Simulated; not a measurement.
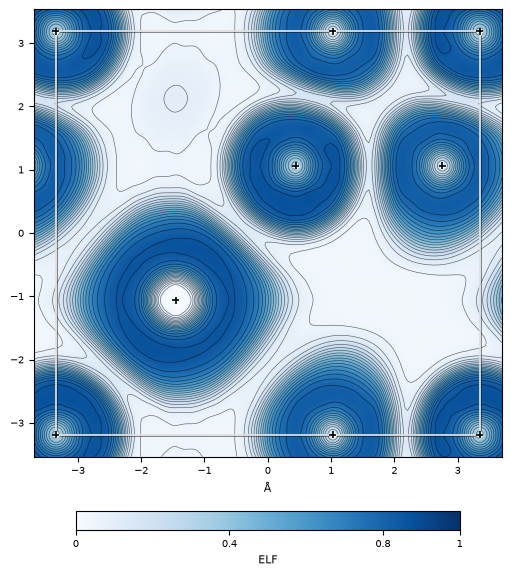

The electron localisation function on a plane through atoms (crosses mark nuclei in the plane).

Computed with DFT LDA, scalar-relativistic, plane waves, PAW.

Candidates:
A. K₂S, a = 7.19 Å, b = 7.19 Å, c = 7.19 Å, α = 90.00°, β = 90.00°, γ = 90.00°. Space group Fm-3m; a generated structure, not necessarily the stable one; changed on purpose from its base cell (volume × 1.000 of the coarse rest volume).
B. Y₂SO₂, a = 3.68 Å, b = 3.68 Å, c = 6.70 Å, α = 90.00°, β = 90.00°, γ = 120.00°. Space group P-3m1; a structure from a database of computed crystals, not necessarily the ambient phase; changed on purpose from its base cell (strain -0.030 along x and y, +0.015 along z, atoms carried along).

Which candidate gave the map?

Answer. Candidate B: Y₂SO₂ on the (110) plane of the conventional cell, which holds Y, S and O. Y–O (2.20 Å): the ELF peaks at about 0.85 in the valence shell of O, 0.6 Å from its nucleus, and drops to about 0.15 between the two atoms; a largely ionic contact. Y–S (2.84 Å): the ELF peaks at about 0.85 in the valence shell of S, 0.9 Å from its nucleus, and drops to about 0.15 between the two atoms: a largely ionic contact.

Cost: of two timed runs behind this (LDA single point; inputs of 3 to 5 atoms), the shorter needed 5.3 s of wall time and the longer 10 s, on one thread (processor not recorded). Launch command: `dft run input.yaml --threads 1 --pin off --max-ram 1228MiB --backend cpu --events-out ev --progress --plain --runs-dir out`. The program was a development build.
